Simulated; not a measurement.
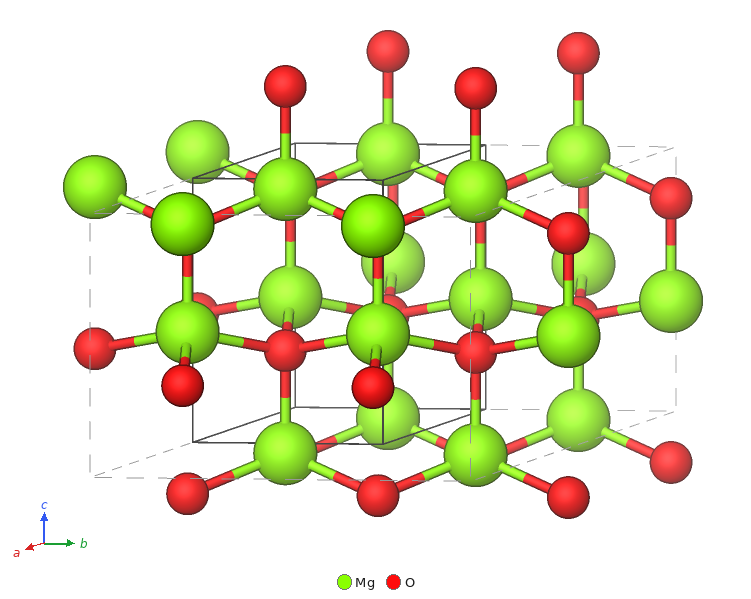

The figure gives a ball-and-stick picture of the atoms, viewed from a general direction. A block of 2×2×1 cells is shown, with one conventional unit cell in solid outline. The first bonded neighbours in the surrounding cells are also shown.

MgO, space group P6_3mc (No. 186), a = 3.48 Å, b = 3.48 Å, c = 4.95 Å, α = 90.00°, β = 90.00°, γ = 120.00°.

Electronic-structure method: DFT PBEsol, scalar-relativistic, plane waves, PAW. Parameters: an energy cutoff of 420 eV, a 9×9×6 grid in reciprocal space, Gaussian smearing of 0.02 eV, no spin polarisation.

Does it come out as a metal, or with a gap?

Answer. A semiconductor at this level, with a gap of 2.87 eV on the k-mesh (the true edges may lie between mesh points, so the gap can be somewhat smaller).

Give the pressure and its sign.

Answer. The computed pressure is -8.1 GPa (stretched: it would shrink). The stress isn't hydrostatic: its largest component is 13.2 GPa in size.

Provenance: a structure listed in the Materials Project. The cell was then strained or its atoms displaced on purpose. It went into a calculation with the program.

At this level of theory the cell isn't at rest (stretched, at -8 GPa and force components up to 0.9 eV/Å), so its distances can differ from those at equilibrium, the more so the softer the solid.

Cost: the PBEsol single point behind this (4 atoms in its input) took 4.7 s (wall time) on one thread (processor not recorded). Launch command: `dft run input.yaml --threads 1 --pin off --max-ram 1331MiB --backend cpu --events-out ev --progress --plain --runs-dir out`. The program was a development build.
